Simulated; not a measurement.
Single-point calculation, with input and output: SnSe (part 1 of 2)

System: SnSe (slab, 12 atoms in the cell).
Method: DFT PBE, scalar-relativistic, plane waves, PAW, no spin polarisation.

The structure derives from an entry of the Crystallography Open Database. It belongs to a series of runs on one base structure; here: (1 1 0) slab cut from the bulk. Figures and captions count atoms from 1; the log counts them from 0 in places.

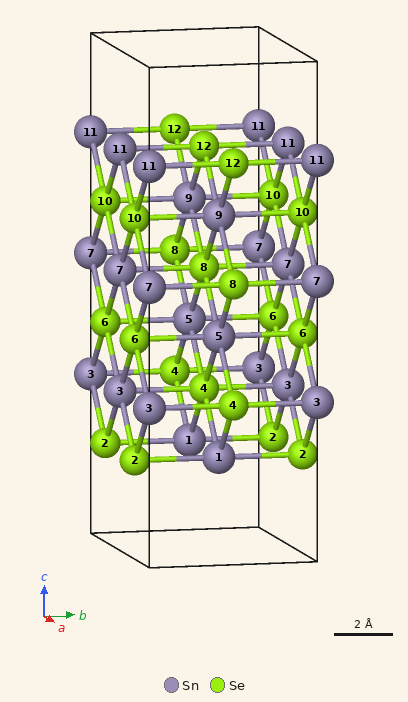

The input geometry (ball-and-stick view of the 2 × 1 repeat of the cell, with the vacuum cut short, seen slightly off an axis; atoms are numbered from 1 in the order of the input). An atom can appear more than once, as a periodic image. Near neighbours in the periodic cell (some may lie outside the picture): Sn has 4 Se at 3.03 Å; Se has 4 Sn at 3.03 Å; Sn has 6 Se at 3.03 Å; Se has 6 Sn at 3.03 Å.

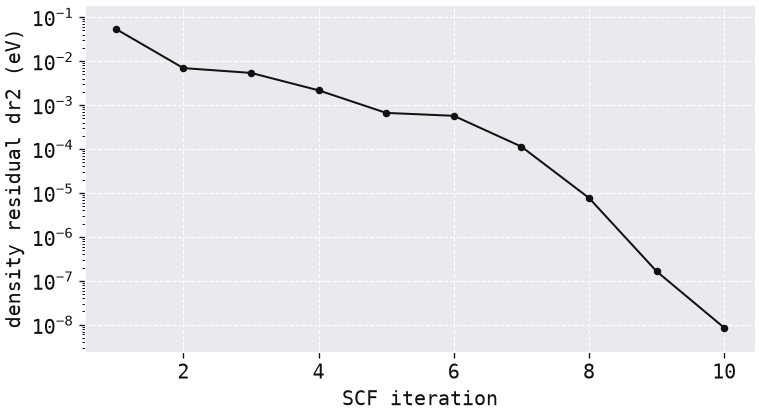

Convergence of the self-consistent field: density residual dr2 against the SCF iteration. The residual falls at every step.

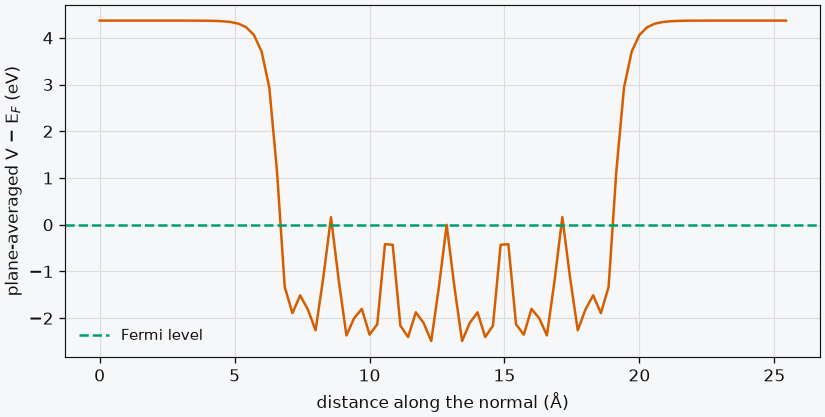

Plane average of the electrostatic potential energy of an electron across the cell, from the Fermi level. The vacuum level lies 4.37 eV above the Fermi level.

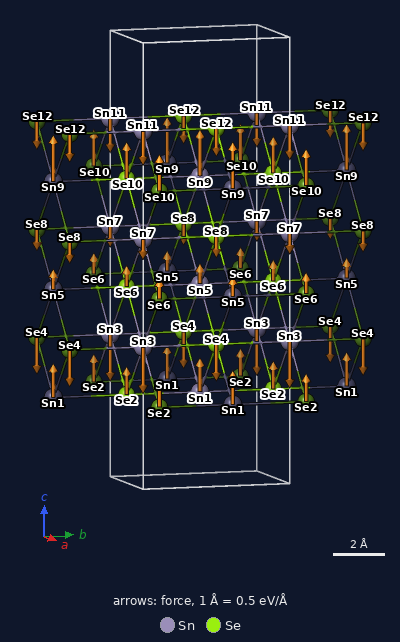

Forces on the atoms as orange arrows (ball-and-stick view of the cell of the calculation, with the vacuum cut short, seen slightly off an axis; neighbours outside the cell are drawn fainter; atoms are numbered from 1 in the order of the input). The largest act on Sn3, Sn9 (0.94 eV/Å); Se4, Se10 (0.75 eV/Å); Sn1, Sn11 (0.69 eV/Å); Se2, Se12 (0.57 eV/Å), among others. The geometry is not a stationary point of this energy.

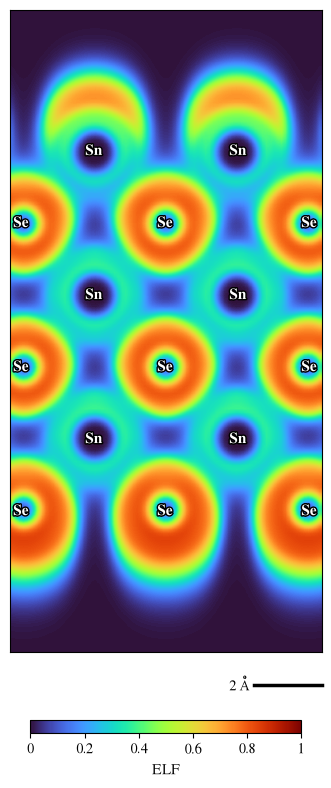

Electron localisation function on the (010) plane of the calculation cell, a cut from vacuum to vacuum. Atoms in the plane: Se and Sn. Sn–Se (3.03 Å): the ELF peaks at about 0.80 in the valence shell of Se, 0.9 Å from its nucleus, and drops to about 0.30 between the two atoms. The plotted fields are those of the smooth pseudo-waves, so they aren't physical inside the PAW spheres.

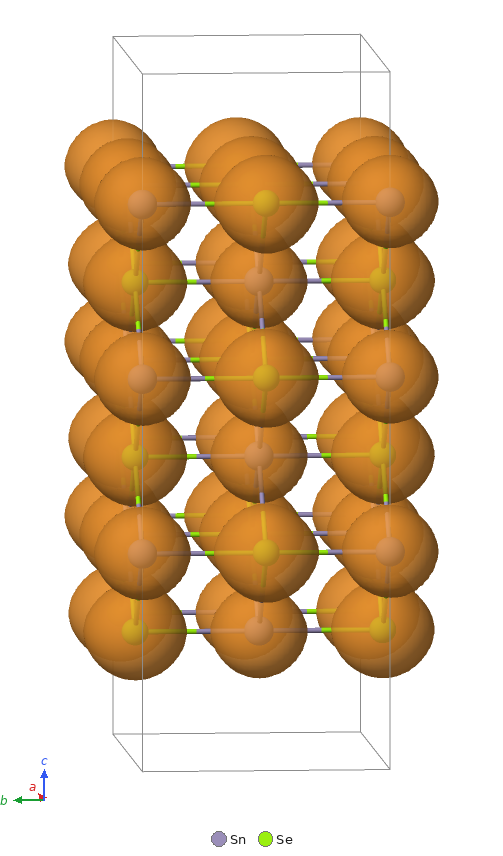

Isosurface of the valence charge density (pseudo) at 0.3 e/Å³ (orange), seen at an oblique angle. Sticks mark near contacts. At this value the density breaks into separate islands; it holds about 85 % of the electrons treated as valence (semicore included). It is pinched off along the Sn–Se (3.03 Å) contacts. On the grid the lowest density along these lines, outside the cores, is 0.21 e/Å³ (Sn–Se, 3.03 Å).

These pictures come from the run below.

## Input file
```yaml
crystal:
  lattice:
    - [4.2862138071, 0.0, 0.0]
    - [0.0, 6.0616216972, 0.0]
    - [0.0, 0.0, 25.7155345177]
  atoms:
    - { symbol: Sn, position: [0.5, 0.5, 0.2916525027] }
    - { symbol: Se, position: [0.5, 0.0, 0.2916525027] }
    - { symbol: Sn, position: [0.0, 0.0, 0.3749915016] }
    - { symbol: Se, position: [0.0, 0.5, 0.3749915016] }
    - { symbol: Sn, position: [0.5, 0.5, 0.4583305005] }
    - { symbol: Se, position: [0.5, 0.0, 0.4583305005] }
    - { symbol: Sn, position: [0.0, 0.0, 0.5416694995] }
    - { symbol: Se, position: [0.0, 0.5, 0.5416694995] }
    - { symbol: Sn, position: [0.5, 0.5, 0.6250084984] }
    - { symbol: Se, position: [0.5, 0.0, 0.6250084984] }
    - { symbol: Sn, position: [0.0, 0.0, 0.7083474973] }
    - { symbol: Se, position: [0.0, 0.5, 0.7083474973] }
basis:
  ecutwfc: 420
kpoints:
  mp_grid: { grid: [8, 6, 1] }
hamiltonian:
  xc: pbe
scf:
  occupations: { method: gaussian, width: 0.05 }
output:
  forces: true
  stress: true
  eigenvalues: true
  write_density: true
  write_potential: true
  elf: true
  volumetric_format: npy
efield:
  axis: 3
  dipole_correction: true
  ramp_width: 0.04
```

Launch command:
```bash
dft run input.yaml --threads 1 --pin off --max-ram 2560MiB --backend cpu --events-out ev --progress --plain --runs-dir out
```

## The program's output
```
Engine: dft, x86_64-unknown-linux-gnu
Pseudopotentials: kind: paw
Pseudopotential: Sn, paw, valence charge 14, recommended cutoff 420 eV (normal), Sn.paw
Pseudopotential: Se, paw, valence charge 16, recommended cutoff 420 eV (normal), Se.paw
Functional definition: PBE
  parameter kappa = 0.804
  parameter beta = 0.06672455060314922
  exchange = pbe_x(kappa = kappa, mu = beta*pi^2/3)
  correlation = pbe_c(beta = beta)
Crystal: 12 atoms, lattice volume = 668.126 Å³
Basis set: ecut = 420 eV, 13111 PW (Γ), exchange–correlation on 60×90×360 points (8 copies of the dense FFT grid, shifted against one another)
Bands: 108, of which v1, the nominal top of the filled ones, is band 90 counted from 1 (89 counted from 0)
Symmetry: 4 space group operations
k-points: 20 of 48
Non-local potential: Sn, projectors of the file, l = 0: 2, l = 1: 2, l = 2: 2, l = 3: 2
Non-local potential: Se, projectors of the file, l = 0: 2, l = 1: 2, l = 2: 3, l = 3: 1
PAW form: soft (Blöchl's): semilocal exchange-correlation on the pseudo side does not see the compensation charge
PAW one-centre angular grid: Sn, 590 points (default); XC on 64 Gauss nodes
PAW one-centre angular grid: Se, 590 points (default); XC on 64 Gauss nodes
Initial density: superposition of atomic densities (neutral atoms: chi_scale 0, normalization atom), corrected by the library's trained network
Initial wavefunctions: pseudopotential atomic-orbital guess
Functional: x = pbe(κ = 0.804, μ = 0.2195149727645171), c = pbe(β = 0.06672455060314922)
```

A run of the PBE single point behind this (12 atoms in its input) took 3.7 min on one thread of Arm Neoverse V2, with a peak memory of 1.4 GiB. The host was shared with other jobs. The program was a development build.
